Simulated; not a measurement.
**H₂O: single-point calculation**

The run: single-point calculation of H₂O (molecule in a box, 3 atoms in the cell). Method and program: DFT PBE+D3(BJ), scalar-relativistic, plane waves, PAW, no spin polarisation.

The structure derives from an entry of the Crystallography Open Database. It belongs to a series of runs on one base structure; here: the molecular layer at its places in the relaxed adsorbed structure. Figures and captions count atoms from 1; the log counts them from 0 in places.

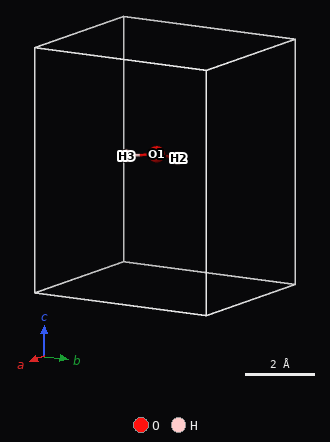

*The structure (ball-and-stick view of the cell of the calculation, with the vacuum cut short, seen slightly off an axis; atoms are numbered from 1 in the order of the input).*

Near neighbours in the crystal (not all of them lie inside the picture): O has 2 H at 0.99 Å; H has 1 O at 0.99 Å.

## Input
```yaml
crystal:
  lattice:
    - [6.7771098014, 0.0, 0.0]
    - [2.3056038125, 6.372865001, 0.0]
    - [0.0, 0.0, 24.0840399122]
  atoms:
    - { symbol: O, position: [0.3400681392, 0.3696535928, 0.6371609792] }
    - { symbol: H, position: [0.1888796014, 0.4126951605, 0.6275561989] }
    - { symbol: H, position: [0.3869529887, 0.2159155767, 0.6327431628] }
basis:
  ecutwfc: 420
kpoints:
  mp_grid: { grid: [3, 3, 1] }
hamiltonian:
  xc: pbe
  dispersion: d3bj
scf:
  occupations: { method: gaussian, width: 0.1 }
output:
  forces: true
  eigenvalues: true
  write_density: true
  volumetric_format: npy
efield:
  axis: 3
  dipole_correction: true
  ramp_width: 0.04
```

Hardware: 4 threads of Arm Neoverse V2, 24 GiB of memory available, shared host.

Run as:
```bash
dft run input.yaml --threads 4 --pin off --max-ram 10240MiB --backend cpu --events-out ev --progress --plain --runs-dir out
```

## What the program printed
```
Engine: dft, aarch64-unknown-linux-gnu
Pseudopotentials: kind: paw
Pseudopotential: O, paw, valence charge 6, recommended cutoff 420 eV (normal), O.paw
Pseudopotential: H, paw, valence charge 1, recommended cutoff 420 eV (normal), H.paw
Functional definition: PBE
  parameter kappa = 0.804
  parameter beta = 0.06672455060314922
  exchange = pbe_x(kappa = kappa, mu = beta*pi^2/3)
  correlation = pbe_c(beta = beta)
Crystal: 3 atoms, lattice volume = 1040.180 Å³
Basis set: ecut = 420 eV, 20379 PW (Γ), exchange–correlation on 96×96×324 points (8 copies of the dense FFT grid, shifted against one another)
Bands: 8, of which v1, the nominal top of the filled ones, is band 4 counted from 1 (3 counted from 0)
Symmetry: 1 space group operations
Space group: P1 (ITA 1), of the structure as read, at distance tolerance 1.0e-4 Å
k-points: 5 of 9 (time reversal used)
Non-local potential: O, projectors of the file, l = 0: 2, l = 1: 2, l = 2: 1
Non-local potential: H, projectors of the file, l = 0: 2, l = 1: 1
PAW form: soft (Blöchl's): semilocal exchange-correlation on the pseudo side does not see the compensation charge
PAW one-centre angular grid: O, 110 points (default); XC on 64 Gauss nodes
PAW one-centre angular grid: H, 110 points (default); XC on 64 Gauss nodes
Initial density: superposition of atomic densities (neutral atoms: chi_scale 0, normalization atom), corrected by the library's trained network
Initial wavefunctions: pseudopotential atomic-orbital guess
Functional: x = pbe(κ = 0.804, μ = 0.2195149727645171), c = pbe(β = 0.06672455060314922)
SCF iter   1: F=—  HF=-599.227287 eV  |F-HF|=—  |Δ(HF+E_count)|=         —  Δρ=3.60e-4  dr2=2.18e-3  ethr=1.77e-3  p=-0.095 e·Å  D=-1.64e-2 V/Å  ΔV_dip=0.40 eV  dr2_dipole=1.07e-6  V_vac-E_F(+/−)=4.67/4.28 eV  ⟨swp⟩=6.6  Hψ=380  notcnv=0
efield: sawtooth ramp at fractional position 0.1124 (placed from the atoms, in the widest stretch of the axis that holds none; the zero of the levels goes with the place), width 0.0400; the density the first Hamiltonian is built on has a dipole p = -0.095 e·Å; the dipole correction subtracts the counter field D = -1.64e-2 V/Å, which shifts the + side's vacuum level by +0.40 eV against the − side's; the planar-averaged density in the ramp window peaks in size at 1.8e-7 e/Å³
preconditioner: auto → Resta (q_TF=auto, 1.212 Å⁻¹)  ε∞=1.1  [insulator: Δε(μ)=5.777 eV  Ē_g=9.951 eV  σ=0.100 eV  W_gap=1.00  n_scr=34 (ndim 8)  ℏωp=2.8 eV  f_vac=0.915  D(μ)=0.00/eV (n_scr^D=0)  ε∞_Penn≈1.1  vacuum switching on, ρ_ref=7.2e-3 e/Å³]
SCF iter   2: F=—  HF=-599.226852 eV  |F-HF|=—  |Δ(HF+E_count)|=   4.36e-4  Δρ=1.60e-4  dr2=4.39e-4  ethr=2.73e-5  p=-0.096 e·Å  D=-1.67e-2 V/Å  ΔV_dip=0.40 eV  dr2_dipole=7.11e-7  V_vac-E_F(+/−)=4.63/4.23 eV  ⟨swp⟩=2.2  Hψ=105  notcnv=0
SCF iter   3: F=—  HF=-599.227036 eV  |F-HF|=—  |Δ(HF+E_count)|=   1.84e-4  Δρ=3.95e-5  dr2=9.81e-6  ethr=5.48e-6  p=-0.099 e·Å  D=-1.72e-2 V/Å  ΔV_dip=0.41 eV  dr2_dipole=3.07e-10  V_vac-E_F(+/−)=4.61/4.19 eV  ⟨swp⟩=2.0  Hψ=69  notcnv=0
SCF iter   4: F=—  HF=-599.227086 eV  |F-HF|=—  |Δ(HF+E_count)|=   5.08e-5  Δρ=2.14e-5  dr2=4.04e-6  ethr=1.23e-7  p=-0.099 e·Å  D=-1.72e-2 V/Å  ΔV_dip=0.41 eV  dr2_dipole=2.84e-9  V_vac-E_F(+/−)=4.61/4.19 eV  ⟨swp⟩=2.0  Hψ=60  notcnv=0
SCF iter   5: F=—  HF=-599.227099 eV  |F-HF|=—  |Δ(HF+E_count)|=   1.29e-5  Δρ=1.19e-5  dr2=1.24e-6  ethr=5.05e-8  p=-0.099 e·Å  D=-1.72e-2 V/Å  ΔV_dip=0.41 eV  dr2_dipole=3.43e-10  V_vac-E_F(+/−)=4.60/4.19 eV  ⟨swp⟩=2.0  Hψ=60  notcnv=0
SCF iter   6: F=—  HF=-599.227100 eV  |F-HF|=—  |Δ(HF+E_count)|=   6.70e-7  Δρ=4.05e-6  dr2=1.52e-7  ethr=1.55e-8  p=-0.099 e·Å  D=-1.72e-2 V/Å  ΔV_dip=0.41 eV  dr2_dipole=7.67e-11  V_vac-E_F(+/−)=4.61/4.19 eV  ⟨swp⟩=3.0  Hψ=61  notcnv=0
SCF iter   7: F=-599.227100 eV  HF=-599.227100 eV  |F-HF|=6.05e-9  |Δ(HF+E_count)|=   1.14e-7  Δρ=6.28e-7  dr2=3.49e-9  ethr=1.25e-9  p=-0.099 e·Å  D=-1.72e-2 V/Å  ΔV_dip=0.41 eV  dr2_dipole=7.59e-13  V_vac-E_F(+/−)=4.61/4.19 eV  ⟨swp⟩=11.8  Hψ=332  notcnv=0
SCF 1 converged in 7 iterations: F = -599.227100 eV  dr2 = 3.49e-9
  greatest PAW one-centre occupation: 0.868 electrons in one spin orbital (limit 2), on the O atom at site 0 (counted from 0), in its partial waves of l = 0
```

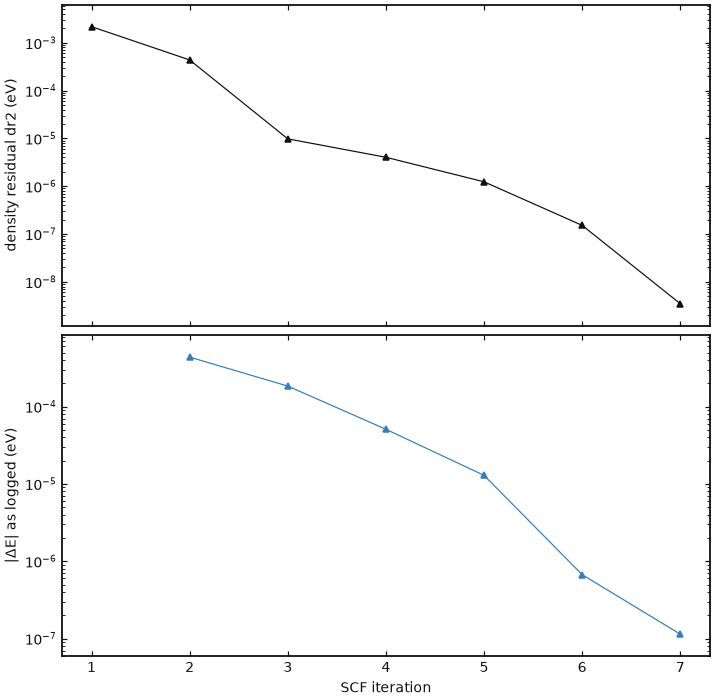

*Convergence of the self-consistent field: density residual dr2 and size of the energy change against the SCF iteration.*

The residual falls at every step.

```
SCF converged after 7 iterations
Free energy (F): -599.227100 eV
Harris-Foulkes:  -599.227100 eV  (|F-HF|=6.05e-9)
Internal energy: -599.227100 eV  (E = F + TS)
E sigma→0 (E₀):  -599.227100 eV
Fermi energy:    -4.256695 eV
Dipole field:    D = -0.017186 V/Å  (p = -0.098792 e·Å, saw-weighted, corrected)
Work function:   Φ+ = 4.6058 eV   Φ− = 4.1919 eV
Levels:          The Fermi level and band energies are counted from a zero that moves with the ramp; work functions are not
--- Per-component energies (eV) ---
  E_band       = -108.590672
  E_kinetic    = 201.035883
  E_local      = -1355.643789  (includes V_loc(G=0)·N_el)
  E_nonlocal   = 51.364650
  E_hartree    = 573.688237
  E_xc         = -90.363373
  E_vxc        = -115.400143  (∫ρ·V_xc dr)
  E_paw        = -159.383718  (= ΣΔE_a)
  E_vpaw       = -37.337087  (= ΣTr[D̂ρ^β])
  E_aug_tail   = -0.000027  (compensation charges beyond the density's cutoff)
  E_efield     = 0.000849  (sawtooth field / dipole correction)
  E_vefield    = 0.011796  (∫n·V_field dr)
  E_ewald      = 180.084833
  E_disp       = -0.010646  (pairwise vdW)
  E_smearing   = -0.000000  (= −TS)
  E_closure    = -0.000000  (closes the sum)
  Σ components = -599.227100   (vs F -599.227100, Δ=0.00e0)
--- Forces (eV/Å), atoms counted from 1 ---
  atom   1  O     -0.99298641    -0.47057902    -0.36605015
  atom   2  H      0.92367741    -0.22790235     0.25597735
  atom   3  H      0.06929536     0.69846279     0.11007039
  max |Σ_I F_I| component: 1.86e-5 eV/Å
--- Band table (eV; the first three rows and the last of 5) ---
  k-point 0: bands = ["-25.0433", "-12.7563", "-9.3492", "-7.1444", "-1.3732", "0.0289", "0.2606", "0.7837"]
  k-point 1: bands = ["-25.0433", "-12.7568", "-9.3508", "-7.1439", "-1.0225", "0.3901", "0.4991", "0.6672"]
  k-point 2: bands = ["-25.0433", "-12.7568", "-9.3506", "-7.1441", "-1.0213", "0.3897", "0.4991", "0.6667"]
  k-point 4: bands = ["-25.0433", "-12.7570", "-9.3523", "-7.1438", "-0.6543", "0.3071", "0.8565", "1.1229"]
```

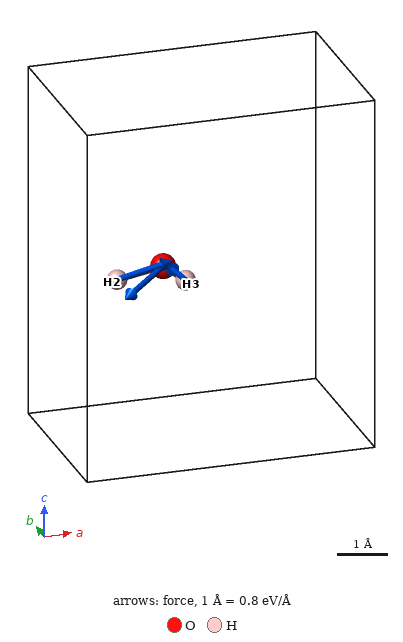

*Forces on the atoms as blue arrows (ball-and-stick view of the cell of the calculation, with the vacuum cut short, seen slightly off an axis; atoms are numbered from 1 in the order of the input).*

The largest act on O1 (1.16 eV/Å); H2 (0.99 eV/Å); H3 (0.71 eV/Å). The geometry is not a stationary point of this energy.

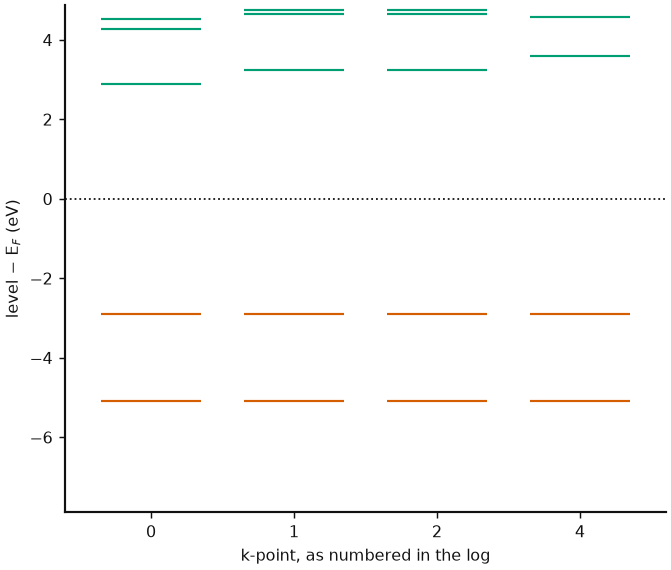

*Kohn–Sham levels near the Fermi level (dotted) at the few k-points that the log prints; levels within 0.02 eV of each other stand side by side.*

Among these points the highest filled and lowest empty levels are 5.77 eV apart, which is the gap on the mesh.

## Summary

```tsv
quantity	value
outcome	converged
electrons treated	8
free energy	−599.2271 eV
Fermi energy	−4.257 eV
gap on the k-point mesh	5.77 eV
largest force (length of the vector)	1.158 eV/Å
wall time	2.2 s (CPU time 7.8 s)
peak memory	0.89 GiB
```
